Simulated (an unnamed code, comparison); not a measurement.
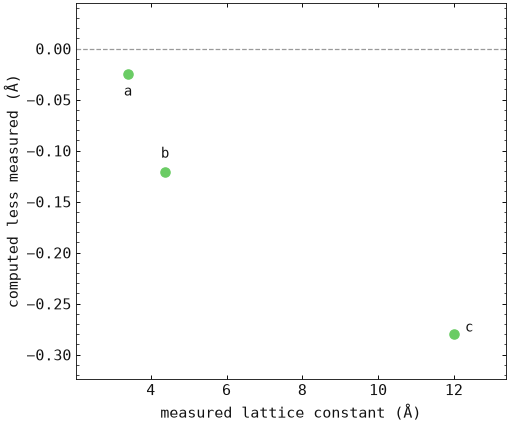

Figure. Comparison of calculated and measured values of the lattice constant for Sc₃CoC₄, space group Immm (No. 71). The deviations are plotted against the measured values.

The measurement: synchrotron powder XRD, Le Bail fit; powder.

The mean deviation, computed less measured, is −0.14 Å and the mean absolute deviation 0.14 Å; every computed value is too low. The largest miss is that of c: 11.72 computed against 12.00 Å measured. The values, computed (measured): a 3.37 (3.40); b 4.25 (4.37); c 11.72 (12.00).

Calculation (unnamed code): density functional and related methods for the ideal system with static nuclei, beside a published experiment.

- measurement temperature: 300 K
- method: LDA
- wave cutoff: 420 eV
- k mesh: 14x14x14

Caveats: about the measurement of a: room-temperature powder value from a Le Bail fit; same axis of the same Immm phase; measured at 300 K, computed with static nuclei; about the measurement of b: room-temperature powder value from a Le Bail fit; same axis, along the Co(C2)2 ribbons, of the same Immm phase; 300 K against static nuclei; about the measurement of c: room-temperature powder value from a Le Bail fit; same axis of the same Immm phase; measured at 300 K, computed with static nuclei.

Notes kept with the whole set of runs made for this paper; some concern runs or levels that aren't shown here:
- Plain PBE (with or without D3, U or spin-orbit coupling) is not among the levels shown.
- r2SCAN is not among the levels shown.

Cost: 5 of the runs behind this (unnamed code; inputs of 8 atoms) took 5.9 s to 7.9 min of wall time each (median 63 s), on 2 threads of Arm Neoverse V1. For example: LDA single point, 6.1 s; LDA cell relaxation (2 runs), 63 s to 4.6 min each. Launch command: `dft run input.yaml --threads 2 --pin off --max-ram 5120MiB --backend cpu --events-out ev --progress --plain --runs-dir out`. Each time covers all that its run computed. The hosts were shared with other jobs. The unnamed code was a development build.
